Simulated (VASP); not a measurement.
## NaCN: 7 runs along one coordinate

System: NaCN (Pmmn, 6 atoms in the cell).
Method: Kohn-Sham DFT of a periodic cell, PBE, VASP PAW PBE potentials, recommended, no spin polarisation (VASP 6.6.1).

The 7 runs differ only in the geometry, by an even scaling of the cell at fixed fractional positions. The structure derives from a Materials Project entry.

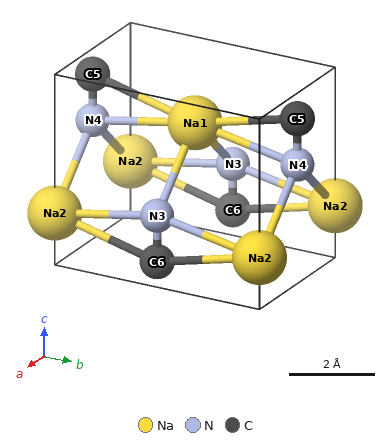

Figure 1. The structure of run 4 (ball-and-stick view of the cell of the calculation, seen at an oblique angle; atoms are numbered from 1 in the order of the input).

**INCAR of run 4**
```
ALGO = Normal ; EDIFF = 1E-7
ENCUT = 520 ; GGA = PE
ISIF = 2 ; ISMEAR = -1
LASPH = True ; LCHARG = True
LELF = True ; LREAL = False
LVHAR = True ; LWAVE = False
NBANDS = 25 ; NELM = 80
PREC = Accurate ; SIGMA = 0.05
```

**KPOINTS of run 4**
```
k-points
0
Gamma
  7 5 6
```

**POSCAR of run 4**
```
NaCN
1.0
    3.6542660000      0.0000000000      0.0000000000
    0.0000000000      5.5693720000      0.0000000000
    0.0000000000      0.0000000000      4.8918190000
Na N C
2 2 2
Direct
    0.5000000000      0.5000000000      0.7274180000
    0.0000000000      0.0000000000      0.2725820000
    0.0000000000      0.5000000000      0.3754050000
    0.5000000000      0.0000000000      0.6245950000
    0.5000000000      0.0000000000      0.8657460000
    0.0000000000      0.5000000000      0.1342540000
```

Command:
```bash
cat potpaw_PBE.64/Na_pv/POTCAR potpaw_PBE.64/N/POTCAR potpaw_PBE.64/C/POTCAR > POTCAR
mpirun -np 1 vasp_std > vasp.out
```

Run 2 has the same physical settings and fractional positions; its lattice vectors (Å) are:
```
   3.604878    0.000000    0.000000
   0.000000    5.494101    0.000000
   0.000000    0.000000    4.825705
```

**Results, with one run withheld**

| run | volume per atom (Å³) | free energy per atom, from the lowest run given (meV) | pressure (GPa) | gap on the mesh (eV) |
| --- | --- | --- | --- | --- |
| 1 | 15.597 | 15.10 | 4.94 | 5.22 |
| 2 | 15.929 | ? | ? | ? |
| 3 | 16.261 | 1.64 | 1.46 | 5.15 |
| 4 | 16.593 | 0.00 | −0.04 | 5.12 |
| 5 | 16.925 | 1.34 | −1.40 | 5.09 |
| 6 | 17.257 | 5.35 | −2.63 | 5.06 |
| 7 | 17.589 | 11.81 | −3.75 | 5.03 |

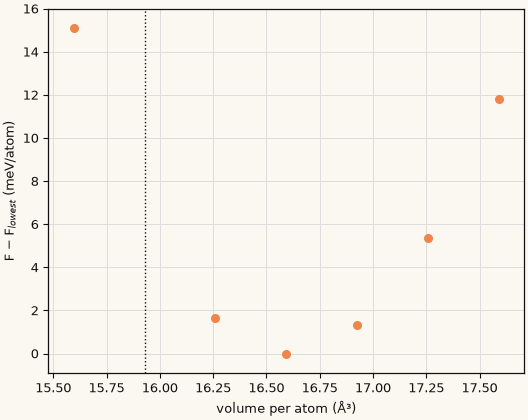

Figure 2. Free energy per atom of the runs given; the dotted line marks run 2.

Estimate the energy of run 2 from the others.

A cubic polynomial in V^(−2/3) (the Birch–Murnaghan form), fitted to the 6 runs given, misses them by at most 0.01 meV per atom. With x = V^(−2/3) − 0.15317 Å⁻², it reads F = 0.080012 − 333.8 x + 3.524e+05 x² − 27919 x³ (meV per atom). At run 2 it gives 6.56 meV per atom, and the run itself gives 6.56. The slope of the fit gives a pressure −dF/dV of 3.22 GPa there, and the run prints 3.12 GPa. The two needn't agree exactly: the fit is approximate, and the printed stress carries an error of its own. The fit has its minimum at 16.605 Å³ per atom, where V d²F/dV² gives 71.3 GPa. Cell shape and fractional positions are held, so this is the stiffness under even scaling; the relaxed bulk modulus wasn't computed. The gap on the mesh goes, without turning, from 5.22 eV in run 1 to 5.03 eV in run 7; run 2 has 5.18 eV. These are gaps of this functional on this mesh, which can miss the band edges; they aren't the measured gap.

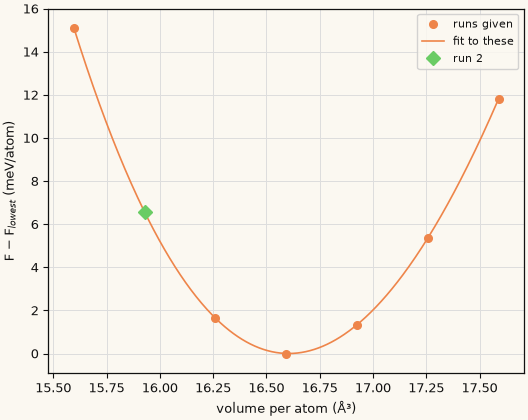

Figure 3. The fit and the withheld run.

**OSZICAR and lines of OUTCAR (run 2)**
```
N       E                     dE             d eps       ncg     rms          rms(c)
DAV:   1     0.294271551493E+03    0.29427E+03   -0.15807E+04  2400   0.134E+03
DAV:   2    -0.106972450032E+02   -0.30497E+03   -0.28299E+03  2685   0.368E+02
DAV:   3    -0.421970235625E+02   -0.31500E+02   -0.30928E+02  3097   0.123E+02
DAV:   4    -0.431905284861E+02   -0.99350E+00   -0.98948E+00  2607   0.249E+01
DAV:   5    -0.432145576231E+02   -0.24029E-01   -0.24019E-01  2981   0.381E+00    0.121E+01
DAV:   6    -0.393041526039E+02    0.39104E+01   -0.59130E+00  3057   0.309E+01    0.603E+00
DAV:   7    -0.388306302304E+02    0.47352E+00   -0.16566E+00  2912   0.803E+00    0.320E+00
DAV:   8    -0.388149618659E+02    0.15668E-01   -0.30738E-01  2796   0.310E+00    0.143E+00
DAV:   9    -0.388183854606E+02   -0.34236E-02   -0.17866E-02  2761   0.106E+00    0.367E-01
DAV:  10    -0.388190087974E+02   -0.62334E-03   -0.27928E-03  2599   0.436E-01    0.114E-01
DAV:  11    -0.388192674905E+02   -0.25869E-03   -0.61125E-04  2965   0.150E-01    0.590E-02
DAV:  12    -0.388194304992E+02   -0.16301E-03   -0.14854E-04  2479   0.791E-02    0.602E-03
DAV:  13    -0.388194342703E+02   -0.37711E-05   -0.62957E-06  2994   0.184E-02    0.392E-03
DAV:  14    -0.388194350167E+02   -0.74643E-06   -0.11276E-06  2540   0.752E-03    0.146E-03
DAV:  15    -0.388194349930E+02    0.23648E-07   -0.72997E-08  2267   0.283E-03
   1 F= -.38819435E+02 E0= -.38819435E+02  d E =-.319200E-10
[... from OUTCAR:]
  free energy    TOTEN  =       -38.81943499 eV
  energy without entropy =      -38.81943499  energy(sigma->0) =      -38.81943499
 E-fermi :  -0.6561     XC(G=0):  -8.1709     alpha+bet : -7.5658
  free  energy   TOTEN  =       -38.8194349930 eV
  energy  without entropy=      -38.8194349930  energy(sigma->0) =      -38.81943499
```

Wall times with 6 atoms in the input: PBE equation of state (6 runs), 70 s to 1.9 min each; PBE single point, 1.7 min. They ran on one MPI rank of Intel Xeon Platinum 8559C (Emerald Rapids). Each time covers all that its run computed. The hosts were shared with other jobs, which can slow a run.
